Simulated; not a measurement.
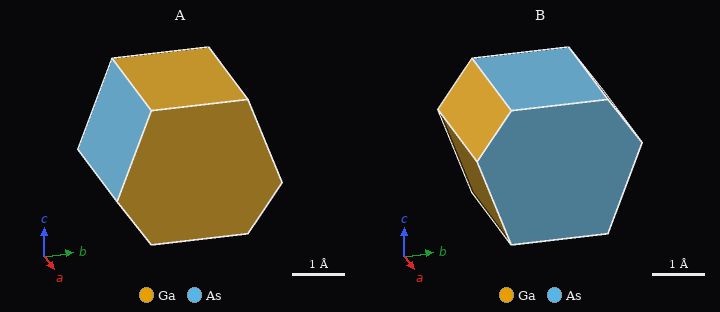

Computed Voronoi cells of the 2 sites of this structure, drawn to one scale and in one orientation; each face has the colour of the neighbour behind it.

GaAs, space group Pmm2 (No. 25), a = 2.675 Å, b = 5.269 Å, c = 2.822 Å, α = 90.00°, β = 90.00°, γ = 90.00°

| site | Wyckoff | x | y | z |
| --- | --- | --- | --- | --- |
| Ga | 1b | 0.0000 | 0.5000 | 0.6494 |
| As | 1a | 0.0000 | 0.0000 | 0.0006 |

Geometry: the structure of a calculation's input, shown in its standard cell.

### Which cell belongs to which site?

A is Ga (8 faces above 1 % of the solid angle, 19.9 Å³, facing Ga 60 %, As 40 %); B is As (8 faces above 1 % of the solid angle, 19.9 Å³, facing As 60 %, Ga 40 %).

Timing: the PBEsol single point behind this (2 atoms in its input) took 54 s of wall time on one thread (processor not recorded). The program was a development build.
